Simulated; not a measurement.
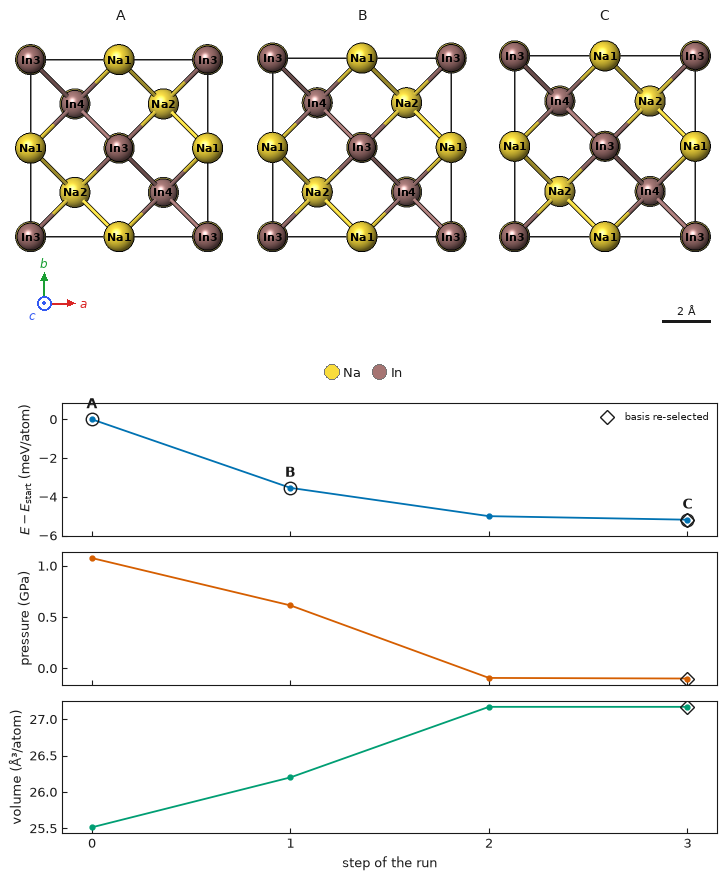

Frames of a relaxation of solid NaIn (set up in Fd-3m) (coarse preliminary run), marked on the history of the run. Style: ball-and-stick. Shown: the conventional cell (4 times the calculation's cell), along the c axis. Lengths and directions refer to the drawn axes.

Case: Li replaced by Na, relaxed.

Computed with an electronic-structure code, DFT PBE, scalar-relativistic, plane waves, PAW. Settings: plane-wave cutoff 420 eV; k-point mesh 4 × 4 × 4; occupations gaussian; smearing width 0.1 eV; no spin polarisation; cell and atoms relaxed; force threshold 0.0325 eV/Å; at most 70 steps.

**Describe the path.**

No atom moves by more than 0.005 Å relative to the cell. The drawn cell changes as follows: a = b = c 7.418 → 7.575 Å (+2.1 %); the volume changes by +6.5 %. Near-neighbour distances that change, for instance: Na1–Na2 3.212 → 3.280 Å, In3–In4 3.212 → 3.280 Å, Na1–In4 3.212 → 3.280 Å. The space group stays Fd-3m (No. 227). After 2 accepted moves (3 points after the start) the energy has fallen by 5.2 meV per atom. All forces vanish by symmetry, so only the cell relaxes. The pressure goes from 1.08 to −0.10 GPa. At 1 point the geometry stayed and the basis and grid were re-selected for the new cell (energy shift of 0.2 meV per atom at most each time). Cost: 2.7 s on 2 threads of Arm Neoverse V2, on a shared host, peak memory 0.35 GiB. From step 0 to 1: volume +2.7 %, energy −3.5 meV per atom. From step 1 to 3: volume +3.7 %, energy −1.6 meV per atom.
